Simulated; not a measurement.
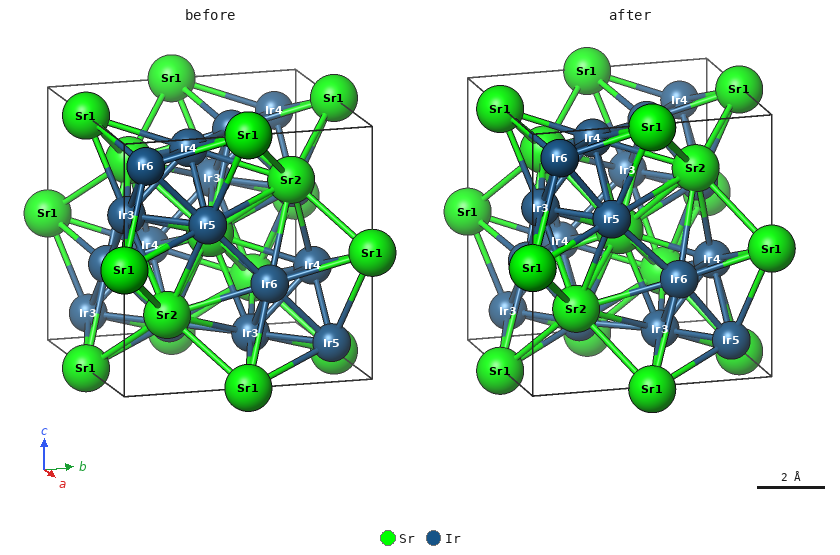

Left: crystalline SrIr₂ (set up in Fd-3m) in its unrelaxed database cell. Right: the same structure after one change, at the same scale. The picture is a ball-and-stick view of the conventional cell (4 times the calculation's cell), seen slightly off an axis. Lengths and directions refer to the drawn axes.

Method: DFT PBEsol, scalar-relativistic, plane waves, PAW. (plane-wave cutoff 420 eV; k-point mesh 8 × 8 × 8; occupations gaussian; smearing width 0.1 eV; no spin polarisation)

Which change leads from the left to the right?

Answer. The cell is strained by +3.6 % along c, +1.6 % along [1 −1 0], −6.4 % along [1 1 0] (volume −1.4 %) and atoms are displaced by up to 0.18 Å (root mean square over those that move 0.15 Å) relative to the cell: Ir4 0.18 Å along [−1 −1 0], Sr1 0.09 Å along −c. No relaxation follows.

How do the computed properties respond?

Answer. The energy rises by 40.7 meV per atom. The pressure goes from −11.1 to −6.4 GPa. The principal stresses (compression positive) are −0.3 GPa along [1 1 0], −8.8 GPa along [1 −1 0], −10.1 GPa along c. The largest forces, 0.96 eV/Å, act on Ir4 and Ir6; on Ir4 it points along [1 1 0]. The forces mostly point back along the displacements (cosine −0.77). Among the bonded contacts that change: Ir–Sr 3.254 → 2.949 to 3.446 Å, Ir–Ir 2.775 → 2.617 to 2.962 Å, Sr–Sr 3.399 → 3.376 to 3.412 Å. The space group (tolerance 0.01 Å) goes from Fd-3m (No. 227) to I2_12_12_1 (No. 24).

Timing: of two timed runs behind this (PBEsol single point; inputs of 6 atoms), the shorter took 13 s of wall time and the longer 33 s, on one thread of Arm Neoverse V2 (where recorded). Some hosts were shared with other jobs. The program was a development build.
